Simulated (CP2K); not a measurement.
# Run report: Al$_{2}$Ru, geometry relaxation (part 1 of 4)

Al$_{2}$Ru (Fddd, 6 atoms in the cell), computed with DFT, PBE, Gaussian and plane waves, basis SZV-MOLOPT-SR-GTH, GTH potentials (CP2K 2026.2).

The structure derives from a Materials Project entry. The geometry comes from this level: r2SCAN.

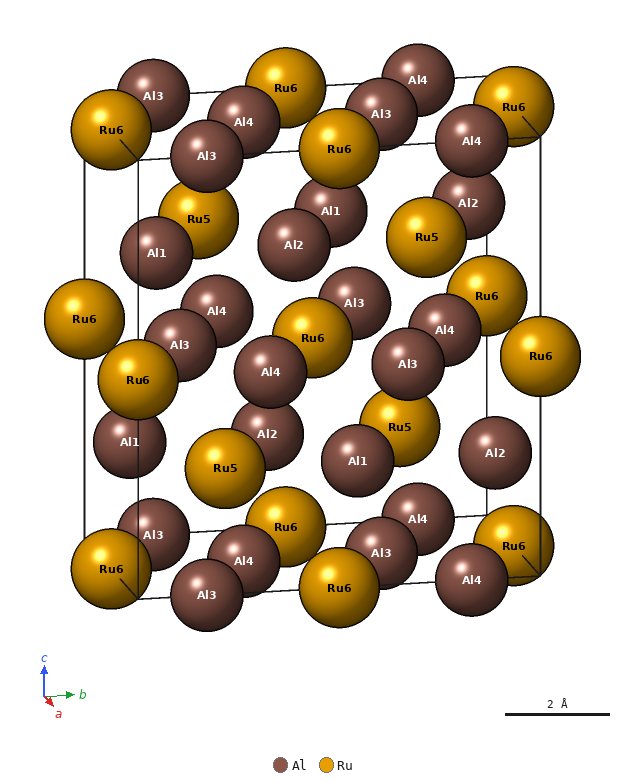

**Figure 1.** The input geometry (spheres-only view of the cell 4 times as large as that of the calculation, set on its symmetry axes, seen slightly off an axis; atoms are numbered from 1 in the order of the input).

### Input file
```
&GLOBAL
 PROJECT run
 RUN_TYPE CELL_OPT
 PRINT_LEVEL LOW
&END GLOBAL
&MOTION
 &CELL_OPT
  OPTIMIZER BFGS
  KEEP_SPACE_GROUP T
  KEEP_SYMMETRY F
  EXTERNAL_PRESSURE [bar] 0.0
  PRESSURE_TOLERANCE [bar] 300
  MAX_FORCE 3e-4
  MAX_ITER 30
 &END CELL_OPT
 &PRINT
  &CELL
  &END CELL
  &FORCES
  &END FORCES
  &STRESS
  &END STRESS
 &END PRINT
&END MOTION
&FORCE_EVAL
 METHOD QS
 STRESS_TENSOR ANALYTICAL
 &DFT
  BASIS_SET_FILE_NAME BASIS_MOLOPT
  POTENTIAL_FILE_NAME GTH_POTENTIALS
  &QS
   EXTRAPOLATION USE_GUESS
  &END QS
  &MGRID
   CUTOFF 280
   REL_CUTOFF 50
  &END MGRID
  &XC
   &XC_FUNCTIONAL PBE
   &END XC_FUNCTIONAL
  &END XC
  &KPOINTS
   SCHEME MONKHORST-PACK 5 5 5
   SYMMETRY F
   FULL_GRID F
  &END KPOINTS
  &SCF
   ADDED_MOS 12
   EPS_SCF 1e-6
   MAX_SCF 80
   &DIAGONALIZATION
   &END DIAGONALIZATION
   &MIXING
    METHOD BROYDEN_MIXING
    ALPHA 0.3
   &END MIXING
   &SMEAR
    METHOD FERMI_DIRAC
    ELECTRONIC_TEMPERATURE [K] 232
   &END SMEAR
   &PRINT
    &ITERATION_INFO
    &END ITERATION_INFO
   &END PRINT
  &END SCF
 &END DFT
 &SUBSYS
  &CELL
   A 5.93338580 0.00000000 0.00000000
   B 3.25099998 3.77608671 0.00000000
   C 2.68238582 -0.84268236 3.68085822
  &END CELL
  &COORD
   SCALED
   Al 0.07899560 0.42100440 0.07899560
   Al 0.42100440 0.07899560 0.42100440
   Al 0.17100440 0.82899560 0.17100440
   Al 0.82899560 0.17100440 0.82899560
   Ru 0.75000000 0.75000000 0.75000000
   Ru 0.50000000 0.50000000 0.50000000
  &END COORD
  &KIND Al
   BASIS_SET SZV-MOLOPT-SR-GTH
   POTENTIAL GTH-PBE
  &END KIND
  &KIND Ru
   BASIS_SET SZV-MOLOPT-SR-GTH
   POTENTIAL GTH-PBE
  &END KIND
 &END SUBSYS
 &PRINT
  &STRESS_TENSOR
  &END STRESS_TENSOR
  &FORCES
  &END FORCES
 &END PRINT
&END FORCE_EVAL
```

Hardware: 2 threads of Intel Xeon (Granite Rapids), 32 GiB of memory available, shared host.

Launched with:
```bash
cp2k.psmp -i run.inp
```

### Log
```
nj4hb2

 CP2K| version string:                                       CP2K version 2026.2
 CP2K|            td4 dftd4_v4_2 s_dftd3 mctc-lib tblite sirius libvori libbqb l
 CP2K|            libvdwxc hdf5 trexio greenx
 CP2K| Input file name                                                   run.inp

 GLOBAL| Force Environment number                                              1
 GLOBAL| Cholesky decomposition library                                ScaLAPACK
 GLOBAL| Direct generalized diagonalization requested                          F
 GLOBAL| Matrix multiplication library                                 ScaLAPACK

 GENERATE|  Preliminary Number of Bonds generated:                             0
 GENERATE|  Achieved consistency in connectivity generation.

 *******************************************************************************
 *******************************************************************************
 **                                                                           **
 **     #####                         ##              ##                      **
 **    ##   ##            ##          ##              ##                      **
 **   ##     ##                       ##            ######                    **
 **   ##     ##  ##   ##  ##   #####  ##  ##   ####   ##    #####    #####    **
 **   ##     ##  ##   ##  ##  ##      ## ##   ##      ##   ##   ##  ##   ##   **
 **   ##  ## ##  ##   ##  ##  ##      ####     ###    ##   ######   ######    **
 **    ##  ###   ##   ##  ##  ##      ## ##      ##   ##   ##       ##        **
 **     #######   #####   ##   #####  ##  ##  ####    ##    #####   ##        **
 **           ##                                                    ##        **
 **                                                                           **
 **                                                ... make the atoms dance   **
 **                                                                           **
 **                      J. Chem. Phys. 152, 194103 (2020)                    **
 **                                                                           **
 *******************************************************************************

 TOTAL NUMBERS AND MAXIMUM NUMBERS

  Total number of            - Atomic kinds:                                   2
                             - Atoms:                                          6
                             - Shell sets:                                     6
                             - Shells:                                        16
                             - Primitive Cartesian functions:                 30
                             - Cartesian basis functions:                     38
                             - Spherical basis functions:                     36

  Maximum angular momentum of- Orbital basis functions:                        2
                             - Local part of the GTH pseudopotential:          2
                             - Non-local part of the GTH pseudopotential:      4

 SCF PARAMETERS         Density guess:                                    ATOMIC
                        --------------------------------------------------------
                        max_scf:                                              80
                        max_scf_history:                                       0
                        max_diis:                                              4
                        --------------------------------------------------------
                        eps_scf:                                        1.00E-06
                        eps_scf_history:                                0.00E+00
                        eps_diis:                                       1.00E-01
                        eps_eigval:                                     1.00E-05
                        --------------------------------------------------------
                        level_shift [a.u.]:                             0.000000
                        added MOs                                        12    0
                        --------------------------------------------------------
                        Mixing method:                            BROYDEN_MIXING
                                                charge density mixing in g-space
                        --------------------------------------------------------
                        Smear method:                                FERMI_DIRAC
                        Electronic temperature [K]:                        232.0
                        Electronic temperature [a.u.]:                  7.35E-04
                        Accuracy threshold:                             1.00E-10
                        --------------------------------------------------------
                        No outer SCF

 CELL_OPT| Pressure tolerance [bar]:                                       300.0
 CELL_OPT| Keep volume of cell:                                               NO
 CELL_OPT| Keep angles between the cell vectors:                              NO
 CELL_OPT| Keep cell symmetry:                                                NO
 CELL_OPT| Constraint:                                                      NONE

 BFGS| Use rational function optimization for step estimation:                NO
 BFGS| Use model Hessian for initial guess:                                   NO
 BFGS| Restart Hessian:                                                       NO
 BFGS| Trust radius:                                                       0.472

 -------------------------------------------------------------------------------
 ----                   SPACE GROUP SYMMETRY INFORMATION                    ----
 -------------------------------------------------------------------------------
 SPGR| SPACE GROUP NUMBER:                                                    70
 SPGR| INTERNATIONAL SYMBOL:                                                Fddd
 SPGR| POINT GROUP SYMBOL:                                                   mmm
 SPGR| SCHOENFLIES SYMBOL:                                                D2h^24
 SPGR| NUMBER OF SYMMETRY OPERATIONS:                                          8
 SPGR| NUMBER OF UNIQUE ROTATIONS:                                             8
 SPGR| NUMBER OF REDUCED SYMMETRY OPERATIONS:                                  8
 SPGR| NUMBER OF PARTICLES AND SYMMETRIZED PARTICLES:                  6       6
 SPGR| NUMBER OF ATOMS AND SYMMETRIZED ATOMS:                          6       6
 SPGR| NUMBER OF SHELLS AND SYMMETRIZED SHELLS:                        0       0

 *******************************************************************************
 ***                     STARTING   CELL   OPTIMIZATION                      ***
 ***                                   BFGS                                  ***
 *******************************************************************************

 CELL| Volume [angstrom^3]:                                            82.469552
 CELL| Vector a [angstrom]:       5.933     0.000     0.000   |a| =     5.933386
 CELL| Vector b [angstrom]:       3.251     3.776     0.000   |b| =     4.982753
 CELL| Vector c [angstrom]:       2.682    -0.843     3.681   |c| =     4.631849
 CELL| Angle (b,c), alpha [degree]:                                    76.115127
 CELL| Angle (a,c), beta  [degree]:                                    54.611488
 CELL| Angle (a,b), gamma [degree]:                                    49.273385
 CELL| Numerically orthorhombic:                                              NO
 CELL| Periodicity                                                           XYZ

 Extrapolation method: initial_guess

 Number of electrons:                                                         44
 Number of occupied orbitals:                                                 22
 Number of molecular orbitals:                                                34

 Number of orbital functions:                                                 36
 Number of independent orbital functions:                                     36

 SCF WAVEFUNCTION OPTIMIZATION

  ------------------------------------------------------------------------------
     1 NoMix/Diag. 0.30E+00    0.6     0.95850996      -198.3125186083 -1.98E+02
     2 Broy./Diag. 0.30E+00    1.0     0.12248692      -200.0676364304 -1.76E+00
     3 Broy./Diag. 0.30E+00    1.0     0.01174393      -197.8865392361  2.18E+00
     4 Broy./Diag. 0.30E+00    1.0     0.01001797      -197.5731236908  3.13E-01
     5 Broy./Diag. 0.30E+00    1.0     0.00073102      -197.5554252731  1.77E-02
     6 Broy./Diag. 0.30E+00    1.0     0.00030764      -197.5560517718 -6.26E-04
     7 Broy./Diag. 0.30E+00    1.1     0.00002144      -197.5538172945  2.23E-03
     8 Broy./Diag. 0.30E+00    1.2     0.00003210      -197.5534342982  3.83E-04
     9 Broy./Diag. 0.30E+00    1.1     0.00001574      -197.5535194738 -8.52E-05
    10 Broy./Diag. 0.30E+00    1.2     0.00000609      -197.5534822785  3.72E-05
    11 Broy./Diag. 0.30E+00    1.1     0.00000176      -197.5534591893  2.31E-05
    12 Broy./Diag. 0.30E+00    1.0     0.00000005      -197.5534633759 -4.19E-06

  *** SCF run converged in    12 steps ***

  Electronic density on regular grids:        -44.0000000005       -0.0000000005
  Core density on regular grids:               43.9999999954       -0.0000000046
  Total charge density on r-space grids:       -0.0000000051
  Total charge density g-space grids:          -0.0000000051

  Overlap energy of the core charge distribution:               0.00000000000066
  Self energy of the core charge distribution:               -358.45719587266751
  Core Hamiltonian energy:                                     85.99177522066823
  Hartree energy:                                              98.89773971145104
  Exchange-correlation energy:                                -23.98578207697487
  Electronic entropic energy:                                  -0.00000035841130
  Fermi energy:                                                 0.47221280393447

  Total energy:                                              -197.55346337593070
  Total energy (extrapolated to T->0):                       -197.55346319672506

 ENERGY| Total FORCE_EVAL ( QS ) energy [hartree]           -197.553465321015722

 FORCES| Atomic forces [hartree/bohr]
 FORCES|   Atom     x               y               z               |f|
 FORCES|      1  2.10826974E-03 -1.81542918E-03  1.44628450E-03   3.13565356E-03
 FORCES|      2 -2.10833179E-03  1.81522296E-03 -1.44677179E-03   3.13580069E-03
 FORCES|      3 -2.10846839E-03  1.81561085E-03 -1.44658220E-03   3.13602962E-03
 FORCES|      4  2.10834760E-03 -1.81526862E-03  1.44710278E-03   3.13599047E-03
 FORCES|      5 -3.26624692E-07 -1.84576811E-07 -6.32706363E-07   7.35574354E-07
 FORCES|      6 -2.21875472E-07 -7.33795756E-08  1.90959696E-07   3.01792797E-07
 FORCES| Sum    -7.31341235E-07 -1.21935690E-07 -4.08451178E-07
 FORCES| Total atomic force                                       8.46499072E-07

 STRESS| Analytical stress tensor [bar]
 STRESS|                        x                   y                   z
 STRESS|      x        1.29531986011E+05  -1.87673555238E+04   1.49533592852E+04
 STRESS|      y       -1.87673555238E+04   1.22607699487E+05  -1.44933883422E+04
 STRESS|      z        1.49533592852E+04  -1.44933883422E+04   1.15976401257E+05
 STRESS| 1/3 Trace                                             1.22705362251E+05
 STRESS| Determinant                                           1.75455451768E+15

 STRESS| Eigenvectors and eigenvalues of the analytical stress tensor [bar]
 STRESS|                        1                   2                   3
 STRESS| Eigenvalues   1.04424235197E+05   1.07738441232E+05   1.55953410325E+05
 STRESS|      x           0.000739399510      0.740264520482      0.672315322600
 STRESS|      y           0.623760572473      0.525150694998     -0.578912338589
 STRESS|      z           0.781615123648     -0.419791838007      0.461359524911

 SPGR STRESS| Symmetrized stress tensor [GPa]
 SPGR STRESS|                        x                   y                   z
 SPGR STRESS|      x        1.29535631480E+01  -1.87661672780E+00   1.49554134524E+00
 SPGR STRESS|      y       -1.87661672780E+00   1.22607764674E+01  -1.44910862374E+00
 SPGR STRESS|      z        1.49554134524E+00  -1.44910862374E+00   1.15972690601E+01
 SPGR STRESS| 1/3 Trace                                             1.22705362251E+01
 SPGR STRESS| Determinant                                           1.75455452080E+03

 SPGR STRESS| Eigenvectors and eigenvalues of the symmetrized stress tensor [GPa]
 SPGR STRESS|                        1                   2                   3
 SPGR STRESS| Eigenvalues   1.04424238524E+01   1.07738438185E+01   1.55953410046E+01
 SPGR STRESS|      x          -0.000000024197      0.740213819570      0.672371550051
 SPGR STRESS|      y           0.623232330570      0.525819265985     -0.578874391946
 SPGR STRESS|      z           0.782036739630     -0.419043674141      0.461325196614

 OPT| **************************************************************************
 OPT| Step number                                                              0
 OPT| Optimization method                                                   BFGS
 OPT| Total energy [hartree]                                     -197.5534653210
 OPT| Internal pressure [bar]                                  122705.3622514927
 OPT| Used time [s]                                                       14.243
 OPT| **************************************************************************
 OPT| Estimated peak process memory [MiB]                                    306

 --------------------------
 OPTIMIZATION STEP:      1
 --------------------------

 CELL| Volume [angstrom^3]:                                            83.375676
 CELL| Vector a [angstrom]:       5.945     0.000     0.000   |a| =     5.945156
 CELL| Vector b [angstrom]:       3.249     3.793     0.000   |b| =     4.994046
 CELL| Vector c [angstrom]:       2.685    -0.845     3.698   |c| =     4.646745
 CELL| Angle (b,c), alpha [degree]:                                    76.245297
 CELL| Angle (a,c), beta  [degree]:                                    54.709348
 CELL| Angle (a,b), gamma [degree]:                                    49.417358
 CELL| Numerically orthorhombic:                                              NO
 CELL| Periodicity                                                           XYZ

 Extrapolation method: initial_guess

 Number of electrons:                                                         44
 Number of occupied orbitals:                                                 22
 Number of molecular orbitals:                                                34

 Number of orbital functions:                                                 36
 Number of independent orbital functions:                                     36

 SCF WAVEFUNCTION OPTIMIZATION
```

Time and hardware: the PBE relaxation behind this (6 atoms in its input) took 4.3 min (wall time) on 2 threads of Intel Xeon 6975P-C (Granite Rapids). The machine was shared with other jobs, which can slow a run.
